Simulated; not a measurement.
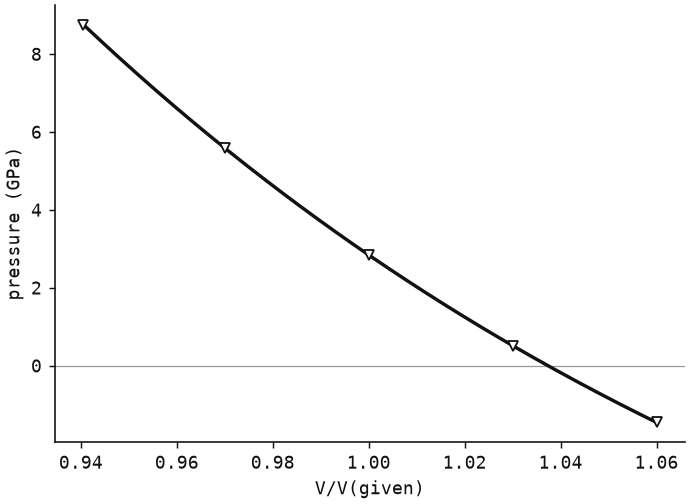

Plotted: pressure against V/V(given).

Method: periodic Kohn-Sham DFT of a crystal at fixed atoms, scaled to the stated factor times the given cell; pressure positive in compression, energy less spherical unpolarised free atoms. Level: PBE, no spin-orbit coupling.

Q: For which of these solids was it computed?
A. LuHg, Pm-3m (No. 221), 23.5 Å³/atom
B. BiSb, Fm-3m (No. 225), 32.7 Å³/atom
C. ZnAu, Pm-3m (No. 221), 15.6 Å³/atom

A: A, LuHg: pressure from −1.5 GPa to 8.8 GPa. The others give: BiSb, pressure from −2.182 GPa to 2.982 GPa; ZnAu, pressure from −2.3 GPa to 15.2 GPa.

For BiSb, limits of the calculation: no spin-orbit coupling on heavy atoms.

For LuHg, limits of the calculation: no spin-orbit coupling on heavy atoms.

For ZnAu, limits of the calculation: no spin-orbit coupling on heavy atoms.

Run times: 15 timed runs behind this (inputs of 2 atoms) took 4.6 to 18 s of wall time each (median 5.4 s), on one thread (processor not recorded). The program was a development build.
